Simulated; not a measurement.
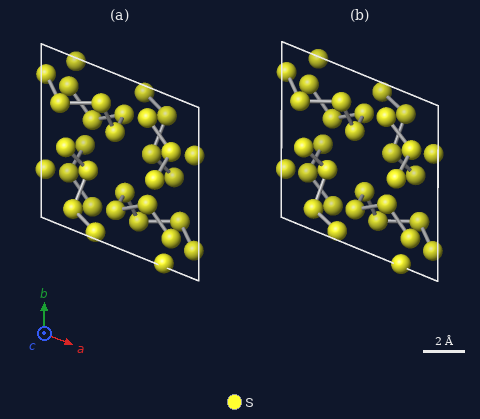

The structure of a crystal of S (set up in P2/c) before (left) and after (right) a relaxation, at one scale.

The picture is a ball-and-stick view of the reduced cell, seen along the c axis. Lengths and directions refer to the drawn axes.

Theory: DFT r2SCAN, scalar-relativistic, plane waves, PAW.

The input:
```yaml
crystal:
  lattice:
    - [8.4292487807, 0.0, 0.0]
    - [0.0, 13.38060855, 0.0]
    - [-5.200864895, 0.0, 7.9724832052]
  atoms:
    - { symbol: S, position: [0.64558682, 0.64861809, 0.32038025] }
    - { symbol: S, position: [0.35441318, 0.64861809, 0.17961975] }
    - { symbol: S, position: [0.35441318, 0.35138191, 0.67961975] }
    - { symbol: S, position: [0.64558682, 0.35138191, 0.82038025] }
    - { symbol: S, position: [0.80586655, 0.41877986, 0.33682317] }
    - { symbol: S, position: [0.19413345, 0.41877986, 0.16317683] }
    - { symbol: S, position: [0.19413345, 0.58122014, 0.66317683] }
    - { symbol: S, position: [0.80586655, 0.58122014, 0.83682317] }
    - { symbol: S, position: [0.7403187, 0.55281535, 0.21366779] }
    - { symbol: S, position: [0.2596813, 0.55281535, 0.28633221] }
    - { symbol: S, position: [0.2596813, 0.44718465, 0.78633221] }
    - { symbol: S, position: [0.7403187, 0.44718465, 0.71366779] }
    - { symbol: S, position: [0.58268429, 0.32223966, 0.20184469] }
    - { symbol: S, position: [0.41731571, 0.32223966, 0.29815531] }
    - { symbol: S, position: [0.41731571, 0.67776034, 0.79815531] }
    - { symbol: S, position: [0.58268429, 0.67776034, 0.70184469] }
    - { symbol: S, position: [0.08007213, 0.20249713, 0.87861541] }
    - { symbol: S, position: [0.91992787, 0.20249713, 0.62138459] }
    - { symbol: S, position: [0.91992787, 0.79750287, 0.12138459] }
    - { symbol: S, position: [0.08007213, 0.79750287, 0.37861541] }
    - { symbol: S, position: [0.2407547, 0.97205249, 0.0195451] }
    - { symbol: S, position: [0.7592453, 0.97205249, 0.4804549] }
    - { symbol: S, position: [0.7592453, 0.02794751, 0.9804549] }
    - { symbol: S, position: [0.2407547, 0.02794751, 0.5195451] }
    - { symbol: S, position: [0.30426574, 0.10684649, 0.95993127] }
    - { symbol: S, position: [0.69573426, 0.10684649, 0.54006873] }
    - { symbol: S, position: [0.69573426, 0.89315351, 0.04006873] }
    - { symbol: S, position: [0.30426574, 0.89315351, 0.45993127] }
    - { symbol: S, position: [0.14542583, 0.87678974, 0.82036905] }
    - { symbol: S, position: [0.85457417, 0.87678974, 0.67963095] }
    - { symbol: S, position: [0.85457417, 0.12321026, 0.17963095] }
    - { symbol: S, position: [0.14542583, 0.12321026, 0.32036905] }
basis:
  ecutwfc: 500
kpoints:
  mp_grid: { grid: [4, 2, 4] }
hamiltonian:
  xc: r2scan
scf:
  occupations: { method: gaussian, width: 0.02 }
output:
  forces: true
  stress: true
  eigenvalues: true
relax:
  adjacent_minimum: "off"
  f_tol: 0.005
  max_steps: 80
  cell: { stress_tol: 0.05 }
```

Q: Describe what moved and what it gained.

A: After 7 accepted moves (10 points after the start) the energy has fallen by 0.6 meV per atom. Largest force component: 0.13 eV/Å at the start, 0.0038 eV/Å at the end. Pressure: 0.45 GPa at the start and 0.00 GPa at the end. The line search rejected the trial steps at points 3, 8 of the run, counted from 0. At 1 point the geometry stayed and the basis and grid were re-selected for the new cell (energy shift of less than 0.05 meV per atom at most each time). The largest moves relative to the cell, 0.14 Å, are those of S25, S26, S27 and S28. S27 goes along [2 2 −1]. The drawn cell changes as follows: a 8.429 → 8.390 Å (−0.5 %), b 8.601 → 8.713 Å (+1.3 %), c 13.381 → 13.415 Å (+0.3 %), γ 112.0° → 112.2°; the volume changes by +1.0 %. Near-neighbour distances that change, for instance: S13–S14 2.044 → 2.052 Å, S5–S9 2.047 → 2.053 Å, S17–S18 2.051 → 2.057 Å, S1–S2 2.056 → 2.061 Å. The space group stays P2/c (No. 13). The run took of the order of 30 core-minutes on a shared host.
